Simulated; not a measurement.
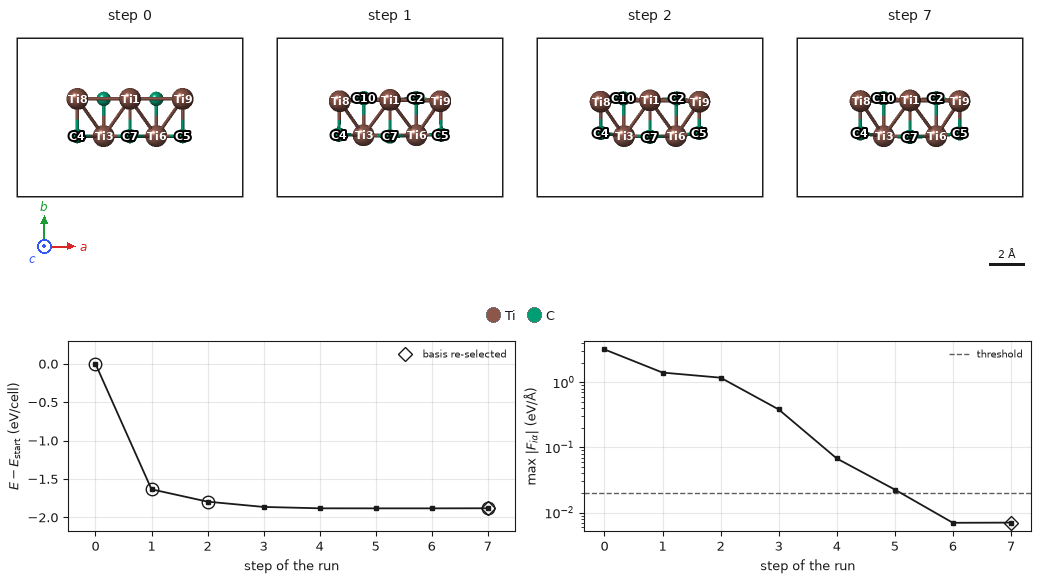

Frames of a relaxation of a wire of composition TiC, marked on the history of the run. A ball-and-stick model of the 3 repeat of the cell, with the vacuum cut short, seen along the c axis.

Case: wire along [1 1 0], 10 atoms a period.

These are results of DFT PBE, scalar-relativistic, plane waves, PAW, not measurements. Settings: plane-wave cutoff 420 eV; k-point mesh 1 × 1 × 18; occupations gaussian; smearing width 0.05 eV; no spin polarisation; cell relaxed at fixed a, b, alpha, beta, gamma; force threshold 0.02 eV/Å; at most 45 steps.

Describe the path.

After 6 accepted moves (7 points after the start) the energy has fallen by 1.880 eV per cell of the calculation. Largest force component: 3.2 eV/Å at the start, 0.007 eV/Å at the end. At 1 point the geometry stayed and the basis and grid were re-selected for the new cell (energy shift of 1.2 meV per cell of the calculation at most each time). The largest moves relative to the centre of the atoms, 0.24 Å, are those of C4 and C5. By element the largest moves are C 0.24 Å, Ti 0.23 Å. Along the periodic axis the drawn cell goes c 9.191 → 9.119 Å (−0.8 %). Near-neighbour distances that change, for instance: C4–Ti8 2.166 → 1.873 Å, Ti1–Ti8 3.064 → 2.880 Å, C2–Ti9 2.166 → 2.036 Å, C5–Ti6 2.166 → 2.047 Å. Bond angles that change, for instance: Ti1–C10–Ti8 180.0° → 171.1°, Ti8–C10–Ti8 90.0° → 96.5°, Ti3–C4–Ti3 90.0° → 95.9°. Energy changes below include the shifts from bases selected anew. From step 0 to 1: Ti atoms move most (0.19 Å), energy −1.633 eV per cell of the calculation. From step 1 to 2: C atoms move most (0.15 Å), energy −0.161 eV per cell of the calculation. From step 2 to 7: Ti atoms move most (0.03 Å), energy −86.1 meV per cell of the calculation.

```
step  E − E(0), meV/atom  largest force component, eV/Å                      note
   0                0.00                         3.2024                          
   1             -163.31                         1.4121                          
   2             -179.39                         1.1789                          
   3             -186.27                         0.3837                          
   4             -188.06                         0.0678                          
   5             -188.11                         0.0225                          
   6             -188.11                         0.0070                          
   7             -188.00                         0.0070  same geometry, new basis
```

Timing: the PBE cell relaxation behind this (10 atoms in its input) took 1.7 min on 4 threads of Arm Neoverse V1, with a peak memory of 1 GiB. Command: `dft run input.yaml --threads 4 --pin off --max-ram 11264MiB --backend cpu --events-out ev --progress --plain --runs-dir out`. The host was shared, so the time is rough. The program was a development build.
